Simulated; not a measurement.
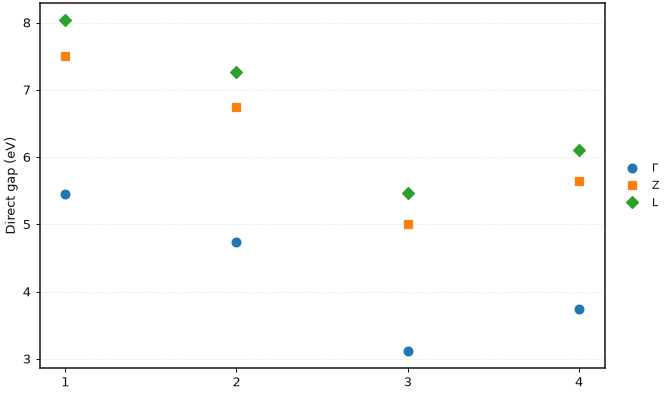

Direct gap at each named k point, by several methods on one cell of MgSnO3, space group R-3 (No. 148), 10 atoms in the primitive cell, relaxed with r2SCAN; a = 5.265 Å, c = 14.105 Å (hexagonal axes). All runs are without spin-orbit coupling and carry no moments. In reduced coordinates of the cell that was run, Z is (0.5, 0.5, 0.5) and L is (0.5, 0, 0). The cell is at 7 GPa in PBE. The smallest gap is indirect or lies off these points.

Which column is which method? They are r2SCAN, PBE, PBE0 and HSE06.

1 is PBE0; 2 is HSE06; 3 is PBE; 4 is r2SCAN.

```csv
method,program,Γ (eV),Z (eV),L (eV)
PBE,unnamed code,3.11,5.01,5.46
r2SCAN,unnamed code,3.74,5.64,6.11
HSE06,unnamed code,4.73,6.75,7.27
PBE0,unnamed code,5.45,7.51,8.04
```

Does HSE06 open these direct gaps by one amount over PBE?

The shifts are +1.62 eV at Γ, +1.74 eV at Z and +1.81 eV at L, and at points that aren't plotted +1.88 eV (F), +1.88 eV (B) and +1.85 eV (Q): over the named points that both runs hold, a spread of 0.26 eV on a mean of 1.80 eV, so one shift describes them only roughly.

Settings. PBE: built-in PAW set, 6×6×6 k mesh, 420 eV cutoff, Fermi-Dirac smearing of 0.02 eV. r2SCAN: built-in PAW set, 6×6×6 k mesh, 500 eV cutoff, fixed occupations. HSE06: built-in PAW set, 4×4×4 k mesh, 420 eV cutoff, fixed occupations. PBE0: built-in PAW set, 4×4×4 k mesh, 420 eV cutoff, fixed occupations.

The cell comes from a database of computed structures, and whether it is the stable form of this composition wasn't checked. r2SCAN, HSE06 and PBE0: the PAW data sets were made with another functional. LDA, GGA and most meta-GGA functionals understate gaps. PBE0: the k mesh is thin for exact exchange. Over all k points computed the smallest gap is 2.91 eV in PBE, 3.53 eV in r2SCAN, 4.51 eV in HSE06 and 5.24 eV in PBE0. In reduced coordinates of the cell that was run, F is (0.5, 0.5, 0), B is (0.764, 0.5, 0.236) and Q is (0.632, 0.368, 0).

Wall-clock times with 10 atoms in the input: PBE band structure, 12 s; r2SCAN single point, 16 s; PBE0 single point, 4.7 min; HSE06 single point, 4.8 min. They ran on 4 threads of Intel Xeon at 2.5 GHz (Skylake/Cascade Lake). Launch command: `dft run input.yaml --threads 4 --pin off --max-ram 6451MiB --backend cpu --events-out ev --progress --plain --runs-dir out`. The times give a sense of scale, and aren't a controlled comparison. The hosts were shared with other jobs. The program was a development build.
